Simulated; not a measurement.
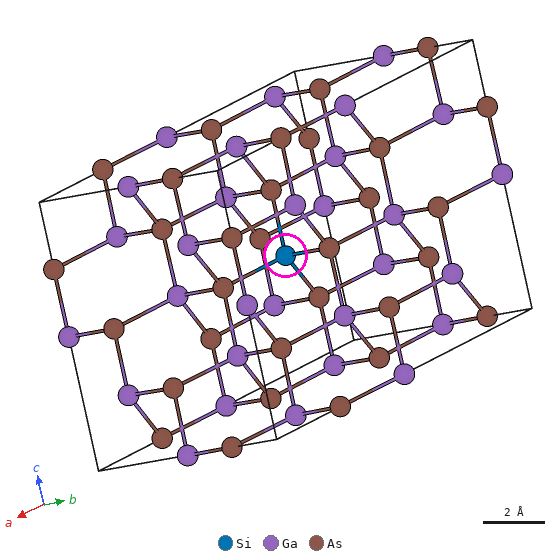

Drawn in the ball-and-stick manner and seen from a general direction. Lines trace the edges of the supercell. The host is GaAs, in a cell of 32 sites, and the cell carries a charge of +1. A ring marks the defect's site.

Question: Where does the cell differ from the host, and how?

Answer: Silicon on a gallium site (a substitutional impurity). It is bonded to four As in a tetrahedral arrangement at about 2.4 Å.

The atoms were relaxed in the host's cell with DFT PBEsol, scalar-relativistic, plane waves, PAW.

Run time: the PBEsol relaxation behind this (32 atoms in its input) took 7.2 min on 4 threads of Intel Xeon at 2.7 GHz, with a peak memory of 4.6 GiB. The machine was shared, and the program was a development build.
